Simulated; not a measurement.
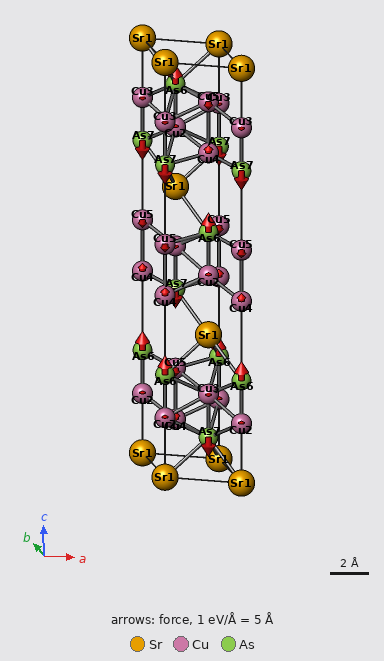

Starting geometry of crystalline SrCu4As2 (built on the measured structure type) with the computed forces as red arrows. A ball-and-stick model of the conventional cell (3 times the calculation's cell), seen from a free direction. Lengths and directions refer to the drawn axes.

Computed with DFT, PBE, plane waves, PAW. Set-up: plane-wave cutoff 420 eV; k-point mesh 6 × 6 × 6; occupations fermi dirac; smearing width 0.02 eV; no spin polarisation; cell and atoms relaxed; force threshold 0.005 eV/Å.

> Is this structure relaxed? If not, where do the atoms go?

It isn't relaxed: the largest force vector, on As atoms, is 0.22 eV/Å. The final displacements follow the starting forces only in part (cosine between the two patterns 0.67). Over 5 accepted moves (6 points after the start) the energy falls by 3.2 meV per atom. The largest force component goes from 0.22 to 0.0016 eV/Å. Pressure: 0.82 GPa at the start and 0.00 GPa at the end. At 1 point the geometry stayed and the basis and grid were re-selected for the new cell (energy shift of less than 0.05 meV per atom at most each time). The largest moves relative to the cell, 0.058 Å, are those of Cu4 and Cu5. Cu5 goes along −c. By element the largest moves are Cu 0.058 Å, As 0.029 Å. Sr stays in place. The volume changes by +0.9 %, with a = b 4.203 → 4.192 Å (−0.3 %), c 23.452 → 23.781 Å (+1.4 %). Near-neighbour distances that change, for instance: Cu4–Cu5 2.885 → 2.810 Å, Cu2–As7 2.776 → 2.821 Å, Cu2–Cu3 2.661 → 2.618 Å, Cu4–As7 2.468 → 2.481 Å. The space group stays R-3m (No. 166).

The PBE relaxation behind this (7 atoms in its input) took 43 s on 2 threads of AMD EPYC 7R13 (Zen 3), with a peak memory of 0.81 GiB. Launch command: `dft run input.yaml --threads 2 --pin off --max-ram 20275MiB --backend cpu --events-out ev --progress --plain --runs-dir out`. The host was shared with other jobs. The program was a development build.
